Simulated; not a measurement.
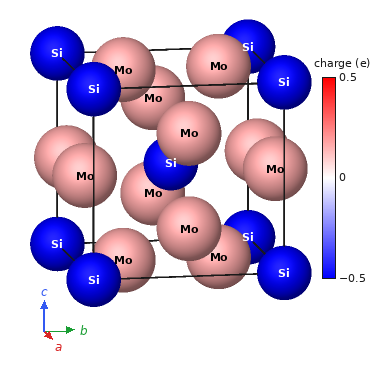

A spheres-only rendering, viewed slightly off an axis. Thin lines show the simulation cell, with boundary atoms drawn in all their periodic places. The atoms of this SiMo3 cell are coloured by their Bader charge.

The numbers come from DFT, PAW plane waves, PBE, using cutoff 420 eV, the zone sampled with 5×5×5 points, cold smearing of 0.036 eV, no spin polarisation.

### What do the colours say about charge transfer?

Most positive: Mo; most negative: Si. Charges: about Si -0.5 e; Mo +0.2 e.

Note that this is a structure as deposited in the Crystallography Open Database, scaled to 98.1 % of the listed volume, and that it hasn't been relaxed. It was the input of a calculation with the program.

At this level of theory the cell isn't at rest (compressed, at 7 GPa), so its distances can differ from those at equilibrium, the more so the softer the solid.

Run time: the run behind this (8 atoms in its input) took 52 s of wall time on one thread (processor not recorded). The program was a development build.
